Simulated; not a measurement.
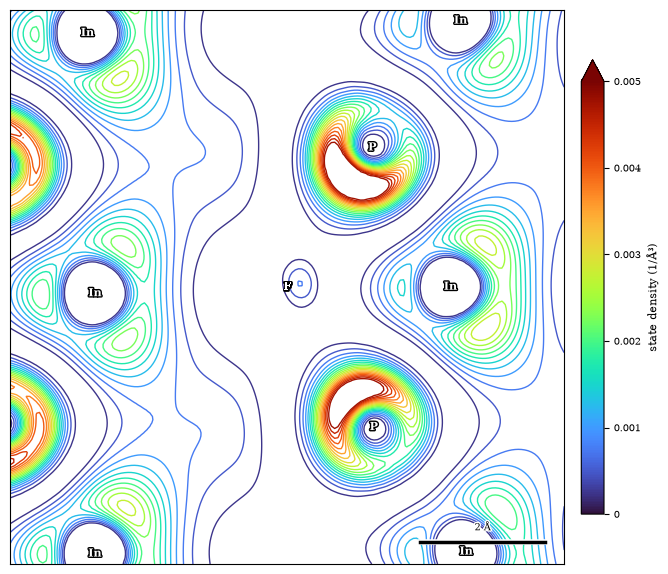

Figure. Interstitial F in InP (54-site supercell, relaxed). Density of the Kohn–Sham states between +0.62 and +0.68 eV from the Fermi level, scaled to one electron: a map on a plane through the defect site (centre) and two of its neighbours; periodic copies of the defect may show near the edges.

Host space group F-43m; k mesh 1×1×1 (Γ alone, too coarse to place levels well against the band edges), Gaussian smearing of 0.05 eV; spin-polarised. The F atom has relaxed 0.9 Å away from where it was put; distances are from its end position. The defect started at one place with small seeded moments; other sites and spin states weren't tried.

The calculation used DFT PBE, scalar-relativistic, plane waves, PAW.

In a PAW calculation such maps are meaningful between the atoms, not at the nuclei.

Q: Describe this state.

A: The summed density of these states is spread over much of the cell: about 15 % lies on the eleven atoms within 3.1 Å of the site, out of 55.
- Shares are sums over atomic cells sized by the Bader volumes.
- Projected on a minimal set of atomic orbitals, a measure other than the cells, its character is In 5s (55 %) and P 3s (45 %).
- The window holds 2 spin-orbitals, empty.
- The perfect supercell's gap on this k mesh is 0.7 eV (semilocal functionals narrow gaps, and a coarse mesh can miss the band edges).

Run times: 25 s (state densities), 8.7 s (perfect supercell) and 3 min (neutral defect), on 8 threads of Intel(R) Xeon(R) Platinum 8259CL CPU @ 2.50GHz (Skylake/Cascade Lake), with other jobs on the host.
